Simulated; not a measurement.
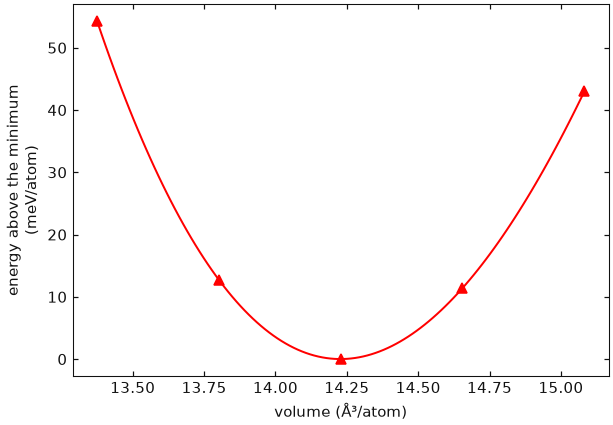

The figure shows the energy above the minimum against volume.

How it was computed, with an electronic-structure code: third-order Birch-Murnaghan fit to density functional energies at scaled volumes of the given relaxed cell, shape and atoms relaxed at each volume (as far as symmetry leaves them free); energies count from the fitted minimum; plane waves with PAW datasets, Γ-centred k mesh. Level: r2SCAN, no spin polarisation.

### For which of these solids was it computed?
A. CsCaF₃, Pm-3m (No. 221)
B. PIr₂, Fm-3m (No. 225)
C. MgPd, Pm-3m (No. 221)

B, PIr₂: energy above the minimum from 0.0 meV/atom to 54.3 meV/atom, V0 14.23 Å³/atom, B0 301 GPa. The others give: CsCaF₃, energy above the minimum from 0.0 meV/atom to 12.7 meV/atom, V0 18.43 Å³/atom, B0 54.9 GPa; MgPd, energy above the minimum from 0.0 meV/atom to 20.3 meV/atom, V0 15.67 Å³/atom, B0 104 GPa.

Run times: 15 of the runs behind this (inputs of 2 to 5 atoms) took 7 to 42 s of wall time each (median 9.4 s), on one thread of Arm Neoverse V2. The hosts were shared with other jobs. The program was a development build.
